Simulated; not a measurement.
Take the following structure.

```
P In
1.0
     4.17041    0.00000    0.00000
    -2.08520    3.61168    0.00000
     0.00000    0.00000   26.12464
P In
4 4
Cartesian
  0.0000 2.4078 7.5000
  2.0852 1.2039 10.9220
  0.0000 2.4078 14.3440
  2.0852 1.2039 17.7660
  2.0852 1.2039 8.3586
  0.0000 2.4078 11.7806
  2.0852 1.2039 15.2026
  0.0000 2.4078 18.6246
```

### What would you see if this were drawn?

The structure is one of InP. Content of the cell: 4 In, 4 P (Z = 4). Counting contacts within bonding distance, the coordination numbers are In 3 to 4 (mean 3.8) and P 3 to 4 (mean 3.8). The contacts within bonding distance build InP layers parallel to (001).

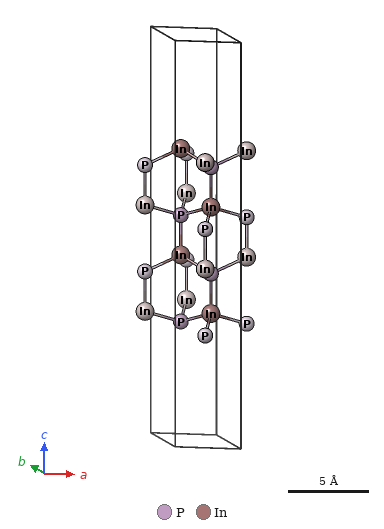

The figure gives a ball-and-stick picture of the atoms, viewed slightly off an axis. The simulation cell is drawn as a box. The first bonded neighbours in the surrounding cells are also shown, in fainter colours. Colours: indium brown, phosphorus pink.

The structure was taken from a structure based on an entry of the Materials Project, from which, or from its relaxed cell, a slab was cut. Earlier steps of the study may have refined or changed the cell and positions. A calculation with the program used it as input.

Run time: the r2SCAN single point behind this (8 atoms in its input) took 2.9 min on one thread of Intel Xeon at 2.5 GHz (Skylake/Cascade Lake), with a peak memory of 1.3 GiB. Launch command: `dft run input.yaml --threads 1 --pin off --max-ram 2560MiB --backend cpu --events-out ev --progress --plain --runs-dir out`. The host was shared with other jobs. The program was a development build.
